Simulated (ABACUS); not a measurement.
## Electronic-structure run of SnO (part 1 of 2)

The run: band-structure run of SnO (P4/nmm, 4 atoms in the cell). Method and program: Kohn-Sham DFT of a periodic cell, r2SCAN, SG15 ONCV 1.2 PBE, no spin polarisation (ABACUS 3.10.1).

The structure derives from a Materials Project entry.

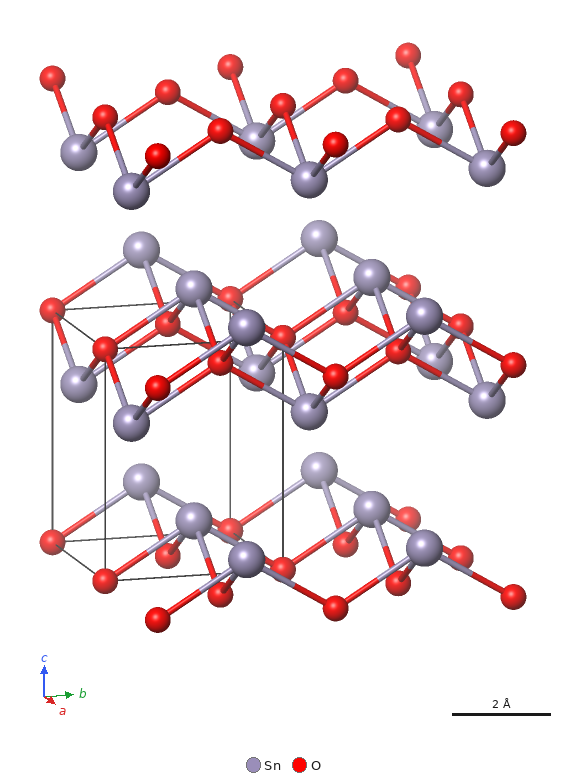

*The input geometry (ball-and-stick view of the cell of the calculation, repeated 2 × 2 × 2, seen slightly off an axis). An atom can appear more than once, as a periodic image.*

**Key numbers**

```csv
quantity,value
outcome,converged
space group (tolerance 0.01 Å),P4/nmm (129)
electrons treated,40
free energy,−4133.7732 eV
Fermi energy,11.089 eV
gap on the k-point mesh,0.55 eV
pressure,−0.62 GPa
largest force (length of the vector),0.244 eV/Å
hardware,"4 threads of Intel Xeon @ 2.50GHz (Skylake/Cascade Lake), 32 GiB of memory available, shared host"
```

**The input**
```python
"""ABACUS run from a structure file: ASE reads it, the script writes STRU, KPT and INPUT."""
import re
import subprocess
from ase.io import read
from ase.units import Bohr

atoms = read("SnO.cif")
atoms = atoms[(-atoms.numbers).argsort(kind="stable")]  # ABACUS lists atoms element by element
pseudo = {'Sn': 'Sn_ONCV_PBE-1.2.upf', 'O': 'O_ONCV_PBE-1.2.upf'}
orbital = {}
magmoms = None
kmesh = [4, 4, 4]
params = {
    'suffix': 'SnO',
    'calculation': 'scf',
    'basis_type': 'pw',
    'pseudo_dir': './',
    'symmetry': 1,
    'dft_functional': 'MGGA_X_R2SCAN+MGGA_C_R2SCAN',
    'ecutwfc': 97,
    'pseudo_rcut': 7,
    'nspin': 1,
    'nbands': 30,
    'ks_solver': 'dav',
    'smearing_method': 'fd',
    'smearing_sigma': 0.00367493,
    'scf_thr': 1e-08,
    'scf_nmax': 100,
    'mixing_type': 'broyden',
    'mixing_beta': 0.7,
    'cal_force': 1,
    'cal_stress': 1,
    'mixing_tau': 1,
    'out_chg': 1,
    'out_pot': 2,
    'out_elf': 1,
}

symbols = atoms.get_chemical_symbols()
elements = list(dict.fromkeys(symbols))
lines = ["ATOMIC_SPECIES"] + [f"{e} {atoms.get_masses()[symbols.index(e)]:.4f} {pseudo[e]}" for e in elements]
if orbital:
    lines += ["", "NUMERICAL_ORBITAL"] + [orbital[e] for e in elements]
lines += ["", "LATTICE_CONSTANT", f"{1 / Bohr:.10f}", "", "LATTICE_VECTORS"]
lines += [" ".join(f"{x:.10f}" for x in v) for v in atoms.cell]
lines += ["", "ATOMIC_POSITIONS", "Direct"]
for e in elements:
    lines += ["", e, "0.0", str(symbols.count(e))]
    for i, p in enumerate(atoms.get_scaled_positions(wrap=False)):
        if symbols[i] == e:
            mag = "" if magmoms is None else " mag " + " ".join(str(x) for x in (magmoms[i] if isinstance(magmoms[i], list) else [magmoms[i]]))
            lines.append(" ".join(f"{x:.10f}" for x in p) + " 1 1 1" + mag)
open("STRU", "w").write("\n".join(lines) + "\n")
open("KPT", "w").write("K_POINTS\n0\nGamma\n%d %d %d 0 0 0\n" % tuple(kmesh))
open("INPUT", "w").write("INPUT_PARAMETERS\n" + "".join(f"{k:<20s}{v}\n" for k, v in params.items()))

done = subprocess.run(['mpirun', '-np', '4', 'abacus'])
if done.returncode:
    raise SystemExit(done.returncode)
log = open("OUT.SnO/running_scf.log").read()
print("final energy (eV):", re.findall(r"FINAL_ETOT_IS (\S+)", log))
```

**File SnO.cif**
```
data_SnO
_cell_length_a 3.81369522
_cell_length_b 3.81369522
_cell_length_c 4.88691330
_cell_angle_alpha 90.00000000
_cell_angle_beta 90.00000000
_cell_angle_gamma 90.00000000
_space_group_name_H-M_alt 'P1'
_space_group_name_Hall 'P 1'
_space_group_IT_number 1
loop_
_space_group_symop_operation_xyz
'x,y,z'
loop_
_atom_site_label
_atom_site_type_symbol
_atom_site_symmetry_multiplicity
_atom_site_Wyckoff_symbol
_atom_site_fract_x
_atom_site_fract_y
_atom_site_fract_z
_atom_site_occupancy
Sn1 Sn 1 a 0.5000000000 0.0000000000 0.7646261400 1
Sn2 Sn 1 a 0.0000000000 0.5000000000 0.2353738600 1
O1 O 1 a 0.0000000000 0.0000000000 0.0000000000 1
O2 O 1 a 0.5000000000 0.5000000000 0.0000000000 1
```

**File INPUT**
```
INPUT_PARAMETERS
suffix              SnO
calculation         scf
basis_type          pw
pseudo_dir          ./
symmetry            1
dft_functional      MGGA_X_R2SCAN+MGGA_C_R2SCAN
ecutwfc             97
pseudo_rcut         7
nspin               1
nbands              30
ks_solver           dav
smearing_method     fd
smearing_sigma      0.00367493
scf_thr             1e-08
scf_nmax            100
mixing_type         broyden
mixing_beta         0.7
cal_force           1
cal_stress          1
mixing_tau          1
out_chg             1
out_pot             2
out_elf             1
```

**File STRU**
```
ATOMIC_SPECIES
Sn 118.7100 Sn_ONCV_PBE-1.2.upf
O 15.9990 O_ONCV_PBE-1.2.upf

LATTICE_CONSTANT
1.8897261258

LATTICE_VECTORS
3.8136952200 0.0000000000 0.0000000000
0.0000000000 3.8136952200 0.0000000000
0.0000000000 0.0000000000 4.8869133000

ATOMIC_POSITIONS
Direct

Sn
0.0
2
0.5000000000 0.0000000000 0.7646261400 1 1 1
0.0000000000 0.5000000000 0.2353738600 1 1 1

O
0.0
2
0.0000000000 0.0000000000 0.0000000000 1 1 1
0.5000000000 0.5000000000 0.0000000000 1 1 1
```

**File KPT**
```
K_POINTS
0
Gamma
4 4 4 0 0 0
```

Run as:
```bash
OMP_NUM_THREADS=1 python run_abacus.py > log
```

**The program's output**
```
ABACUS v3.10.1

               Atomic-orbital Based Ab-initio Computation at UStc

 ------------------------------------------------------------------------------------

 READING GENERAL INFORMATION
                           global_out_dir = OUT.SnO/
                           global_in_card = INPUT
                               pseudo_dir = ./
                              orbital_dir =
                                    DSIZE = 4
                                    GSIZE = 1

 READING UNITCELL INFORMATION
                                    ntype = 2
                  lattice constant (Bohr) = 1.88973
              lattice constant (Angstrom) = 1

 READING ATOM TYPE 1
                               atom label = Sn
                      L=0, number of zeta = 1
                      L=1, number of zeta = 1
                      L=2, number of zeta = 1
             number of atom for this type = 2

 READING ATOM TYPE 2
                               atom label = O
                      L=0, number of zeta = 1
                      L=1, number of zeta = 1
                      L=2, number of zeta = 1
             number of atom for this type = 2

                        TOTAL ATOM NUMBER = 4
DIRECT COORDINATES
    atom                   x                   y                   z     mag                  vx                  vy                  vz
taud_Sn1            0.5000000000        0.0000000000        0.7646261400  0.0000        0.0000000000        0.0000000000        0.0000000000
taud_Sn2            0.0000000000        0.5000000000        0.2353738600  0.0000        0.0000000000        0.0000000000        0.0000000000
taud_O1            0.0000000000        0.0000000000        0.0000000000  0.0000        0.0000000000        0.0000000000        0.0000000000
taud_O2            0.5000000000        0.5000000000        0.0000000000  0.0000        0.0000000000        0.0000000000        0.0000000000

                          Volume (Bohr^3) = 479.649
                             Volume (A^3) = 71.0765

 Lattice vectors: (Cartesian coordinate: in unit of a_0)
              +3.8137                  +0                  +0
                   +0             +3.8137                  +0
                   +0                  +0            +4.88691
 Reciprocal vectors: (Cartesian coordinate: in unit of 2 pi/a_0)
            +0.262213                  -0                  +0
                   -0           +0.262213                  -0
                   +0                  -0           +0.204628
 The esolver type has been set to : ksdft_pw

                PAO radial cut off (Bohr) = 7

 Read in pseudopotential file is Sn_ONCV_PBE-1.2.upf
                     pseudopotential type = NC
          exchange-correlation functional = PBE
                 nonlocal core correction = 0
                        valence electrons = 14
                                     lmax = 2
                           number of zeta = 0
                     number of projectors = 6
                           L of projector = 0
                           L of projector = 0
                           L of projector = 1
                           L of projector = 1
                           L of projector = 2
                           L of projector = 2
 XC functional updated to : MGGA_X_R2SCAN+MGGA_C_R2SCAN
          exchange-correlation functional = MGGA_X_R2SCAN+MGGA_C_R2SCAN
                PAO radial cut off (Bohr) = 7

 Read in pseudopotential file is O_ONCV_PBE-1.2.upf
                     pseudopotential type = NC
          exchange-correlation functional = PBE
                 nonlocal core correction = 0
                        valence electrons = 6
                                     lmax = 1
                           number of zeta = 0
                     number of projectors = 4
                           L of projector = 0
                           L of projector = 0
                           L of projector = 1
                           L of projector = 1
 XC functional updated to : MGGA_X_R2SCAN+MGGA_C_R2SCAN
          exchange-correlation functional = MGGA_X_R2SCAN+MGGA_C_R2SCAN
     initial pseudo atomic orbital number = 0

 SETUP THE ELECTRONS NUMBER
            electron number of element Sn = 14
      total electron number of element Sn = 28
             electron number of element O = 6
       total electron number of element O = 12
            AUTOSET number of electrons:  = 40
                           occupied bands = 20
                                   NBANDS = 30
                                   NLOCAL = 36

%%%%%%%%%%%%%%%%%%%%%%%%%%%%%%%%%%%%%%%%%%%%%%%%%%%%%%%%%%%%%%%%%%%%%%%%%%%%%%%%%%%%%%%%%%%%%%%%%%%%%%%%%%
 Warning: the number of valence electrons in pseudopotential > 4 for Sn: [Kr] 4d10 5s2 5p2
 Pseudopotentials with additional electrons can yield (more) accurate outcomes, but may be less efficient.
 If you're confident that your chosen pseudopotential is appropriate, you can safely ignore this warning.
%%%%%%%%%%%%%%%%%%%%%%%%%%%%%%%%%%%%%%%%%%%%%%%%%%%%%%%%%%%%%%%%%%%%%%%%%%%%%%%%%%%%%%%%%%%%%%%%%%%%%%%%%%

 SETUP THE PLANE WAVE BASIS
 energy cutoff for charge/potential (unit:Ry) = 388
            fft grid for charge/potential = [ 45, 45, 60 ]
                        fft grid division = [ 1, 1, 1 ]
        big fft grid for charge/potential = [ 45, 45, 60 ]
                                     nbxx = 30375
                                     nrxx = 30375

 SETUP PLANE WAVES FOR CHARGE/POTENTIAL
                    number of plane waves = 61877
                         number of sticks = 1605

 PARALLEL PW FOR CHARGE/POTENTIAL
     PROC   COLUMNS(POT)             PW
        1            401          15469
        2            402          15470
        3            402          15470
        4            400          15468
 --------------- sum -------------------
        4           1605          61877
                            number of |g| = 3061
                                  max |g| = 35.0872
                                  min |g| = 0.137511

----------- Double Check Mixing Parameters Begin ------------
mixing_type: broyden
mixing_beta: 0.7
mixing_gg0: 1
mixing_gg0_min: 0.1
mixing_ndim: 8
----------- Double Check Mixing Parameters End ------------

 LATTICE VECTORS: (CARTESIAN COORDINATE: IN UNIT OF A0)
              +3.8137                  +0                  +0
                   +0             +3.8137                  +0
                   +0                  +0            +4.88691
                       right hand lattice = 1
                                   NORM_A = 3.8137
                                   NORM_B = 3.8137
                                   NORM_C = 4.88691
                           ALPHA (DEGREE) = 90
                           BETA  (DEGREE) = 90
                           GAMMA (DEGREE) = 90

 The lattice vectors have been changed (STRU_SIMPLE.cif)

(for optimal symmetric configuration:)
                             BRAVAIS TYPE = 5
                     BRAVAIS LATTICE NAME = 05. Tetrogonal P (simple)
                                    ibrav = 5
                                    IBRAV = 5
                                  BRAVAIS = SIMPLE TETROGONAL CELL
                       LATTICE CONSTANT A = 3.8137
                                C/A RATIO = 1.28141
Original cell was already a primitive cell.
                        ROTATION MATRICES = 16
              PURE POINT GROUP OPERATIONS = 8
                   SPACE GROUP OPERATIONS = 16
                                       C2 = 3
                                       C3 = 0
                                       C4 = 0
                                       C6 = 0
                                       S1 = 2
                                       S3 = 0
                                       S4 = 2
                                       S6 = 0
                              POINT GROUP = D_2d
               POINT GROUP IN SPACE GROUP = D_4h

 SETUP K-POINTS
                                    nspin = 1
                   Input type of k points = Monkhorst-Pack(Gamma)
                                   nkstot = 64
                       right hand lattice = 1
(for reciprocal lattice: )
                             BRAVAIS TYPE = 5
                     BRAVAIS LATTICE NAME = 05. Tetrogonal P (simple)
                                    ibrav = 5
                       right hand lattice = 1
(for k-lattice: )
                             BRAVAIS TYPE = 5
                     BRAVAIS LATTICE NAME = 05. Tetrogonal P (simple)
                                    ibrav = 5
                       right hand lattice = 1
                        ROTATION MATRICES = 16
                               nkstot_ibz = 18
K-POINTS REDUCTION ACCORDING TO SYMMETRY
     IBZ    DIRECT_X    DIRECT_Y    DIRECT_Z  WEIGHT  ibz2bz
       1  0.00000000  0.00000000  0.00000000  0.0156       0
       2  0.25000000  0.00000000  0.00000000  0.0625       1
       3  0.50000000  0.00000000  0.00000000  0.0312       2
       4  0.25000000  0.25000000  0.00000000  0.0625       5
       5  0.50000000  0.25000000  0.00000000  0.0625       6
       6  0.50000000  0.50000000  0.00000000  0.0156      10
       7  0.00000000  0.00000000  0.25000000  0.0312      16
       8  0.25000000  0.00000000  0.25000000  0.1250      17
       9  0.50000000  0.00000000  0.25000000  0.0625      18
      10  0.25000000  0.25000000  0.25000000  0.1250      21
      11  0.50000000  0.25000000  0.25000000  0.1250      22
      12  0.50000000  0.50000000  0.25000000  0.0312      26
      13  0.00000000  0.00000000  0.50000000  0.0156      32
      14  0.25000000  0.00000000  0.50000000  0.0625      33
      15  0.50000000  0.00000000  0.50000000  0.0312      34
      16  0.25000000  0.25000000  0.50000000  0.0625      37
      17  0.50000000  0.25000000  0.50000000  0.0625      38
      18  0.50000000  0.50000000  0.50000000  0.0156      42

                               nkstot now = 18
[... K-POINTS DIRECT COORDINATES: 18 rows ...]

           k-point number in this process = 18
       minimum distributed K point number = 18
[... stars of the k points ...]

[... K-POINTS CARTESIAN COORDINATES: 18 rows ...]

[... K-POINTS DIRECT COORDINATES: 18 rows ...]

 SETUP PLANE WAVES FOR WAVE FUNCTIONS
     energy cutoff for wavefunc (unit:Ry) = 97
              fft grid for wave functions = [ 45, 45, 60 ]
                    number of plane waves = 9503
                         number of sticks = 465

 PARALLEL PW FOR WAVE FUNCTIONS
     PROC   COLUMNS(POT)             PW
        1            116           2376
        2            117           2375
        3            116           2376
        4            116           2376
 --------------- sum -------------------
        4            465           9503

 SETUP NONLOCAL PSEUDOPOTENTIALS IN PLANE WAVE BASIS
 Sn non-local projectors:
 projector 1 L=0
 projector 2 L=0
 projector 3 L=1
 projector 4 L=1
 projector 5 L=2
 projector 6 L=2
 O non-local projectors:
 projector 1 L=0
 projector 2 L=0
 projector 3 L=1
 projector 4 L=1
      TOTAL NUMBER OF NONLOCAL PROJECTORS = 52

 Init Non-Local PseudoPotential table :
 Init Non-Local-Pseudopotential done.

                                     npwx = 1978

 -------------------------------------------
 SELF-CONSISTENT
 -------------------------------------------
                                 init_chg = atomic

 PW ALGORITHM --------------- ION=   1  ELEC=   1--------------------------------

 Density error is 0.975946431586
                          Error Threshold = 0.01
----------------------------------------------------------
     Energy           Rydberg                 eV
----------------------------------------------------------
 E_KohnSham     -303.3333808973      -4127.0623738071
 E_Harris       -296.3609709206      -4032.1978693319
 E_Fermi        0.7552503071         10.2757075930
----------------------------------------------------------

 PW ALGORITHM --------------- ION=   1  ELEC=   2--------------------------------

 Density error is 0.991272857526
                          Error Threshold = 0.00243986607897
----------------------------------------------------------
     Energy           Rydberg                 eV
----------------------------------------------------------
 E_KohnSham     -303.5809699108      -4130.4309951529
 E_Harris       -309.7525989786      -4214.4003164181
 E_Fermi        0.8277067314         11.2615278202
----------------------------------------------------------
```
